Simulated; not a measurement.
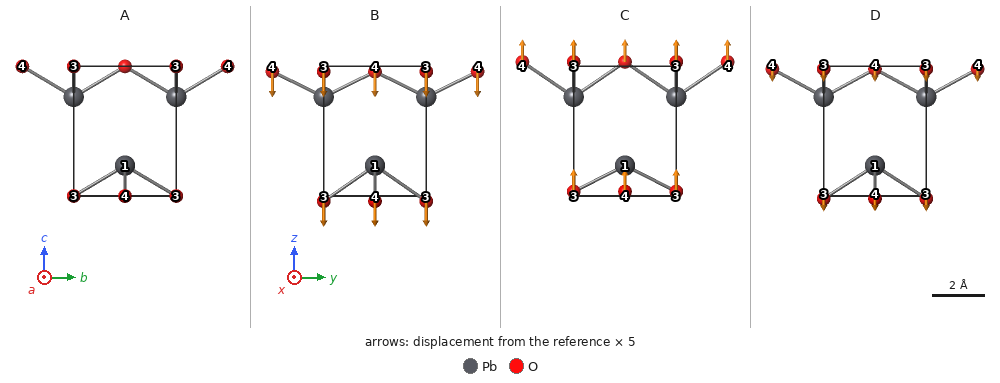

Crystalline PbO (P4/nmm): the whole O sublattice is shifted rigidly, along Cartesian [0 0 1], all else fixed. Style: ball-and-stick. Shown: the cell of the calculation, along the a axis. Orange arrows: displacements from the reference.

The calculation used an electronic-structure code, DFT PBEsol, scalar-relativistic, plane waves, PAW. Settings: plane-wave cutoff 420 eV; k-point mesh 8 × 8 × 6; occupations gaussian; smearing width 0.05 eV; no spin polarisation. Energies (free energies at the smearing named) are counted from the cell as listed in its source, which wasn't relaxed.

### Rank the frames from lowest to highest energy.

Lowest first: A (the displacement 0.00 Å, 0 meV/cell), D (the displacement −0.10 Å, 83 meV/cell), C (the displacement 0.175 Å, 252 meV/cell), B (the displacement −0.20 Å, 327 meV/cell). Over the whole scan: of the computed points the lowest is at the displacement 0.00 Å, 0 meV/cell. A fit over the points gives a curvature at zero of about 17 eV/Å² per cell. The well is symmetric. At the highest point the shortest interatomic distance is 2.22 Å, against 2.31 Å in the reference. The distortion takes the space group from P4/nmm to P4mm.

Limits of the set-up: without a dispersion correction the spacing of layers or molecules that only dispersion holds together is unreliable.

Time and hardware: 9 of the runs behind this (PBEsol single point; inputs of 4 atoms) took 7.5 to 17 s of wall time each (median 12 s), on one thread of Arm Neoverse V1. Launch command: `dft run input.yaml --threads 1 --pin off --max-ram 2560MiB --backend cpu --events-out ev --progress --plain --runs-dir out`. The hosts were shared, so the times are rough. The program was a development build.
